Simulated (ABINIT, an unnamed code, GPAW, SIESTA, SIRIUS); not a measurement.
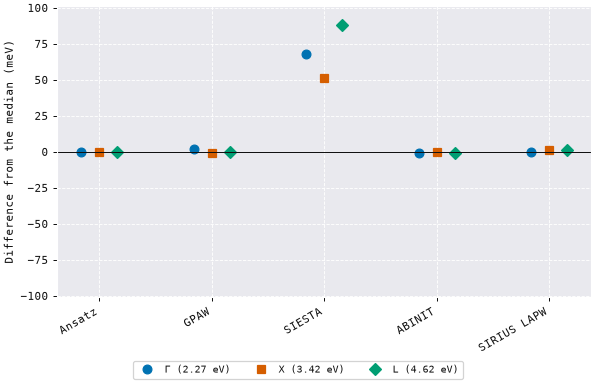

Lowest conduction level at each named k point, counted from the valence-band top at X, for antifluorite-type K2S, space group Fm-3m (No. 225), 3 atoms in the primitive cell; cubic a = 7.414 Å. Five programs ran PBEsol (no spin polarisation, no spin-orbit coupling) on the same cell and 6×6×6 k mesh. The plot shows each result less the median of the plane-wave and all-electron runs, which the legend gives.

How well do the programs agree?

Answer. The plane-wave and all-electron programs (unnamed code, GPAW, ABINIT and SIRIUS LAPW) agree within 4 meV at these points. SIESTA departs by up to +88 meV (at L).

```csv
program,kind,valence electrons,Γ (eV),X (eV),L (eV)
unnamed code,plane waves,24,2.272,3.418,4.625
GPAW,plane waves,24,2.274,3.417,4.625
SIESTA,local basis,24,2.340,3.469,4.713
ABINIT,plane waves,24,2.271,3.418,4.624
SIRIUS LAPW,all-electron,–,2.272,3.419,4.626
```

Settings. Unnamed-code PAW, 420 eV cutoff, Fermi-Dirac smearing of 0.05 eV (unnamed code). PAW data sets generated in the run's folder for this functional, 600 eV cutoff, Fermi-Dirac smearing of 0.05 eV (GPAW). PseudoDojo 0.4 standard (PBEsol files), Fermi-Dirac smearing of 0.05 eV (SIESTA 5.4.2). PseudoDojo NC SR PBEsol v0.4.1 standard, 1007 eV cutoff, Fermi-Dirac smearing of 0.05 eV (ABINIT 10.8.3 (patched build)). all-electron FP-LAPW, Fermi-Dirac smearing of 0.05 eV (SIRIUS 7.12.0).

LDA, GGA and most meta-GGA functionals understate gaps. The cell is a database's computed one. The unnamed code: the PAW data sets were made with another functional. SIESTA: the basis of atomic orbitals isn't converged, which shifts gaps and empty levels.

Wall time of the runs with 3 atoms in the input: PBEsol single point in the unnamed code, 1 s on 2 threads. They ran on Arm Neoverse V1 or Arm Neoverse V2. The hosts were shared, so the times are rough. The unnamed code was a development build.
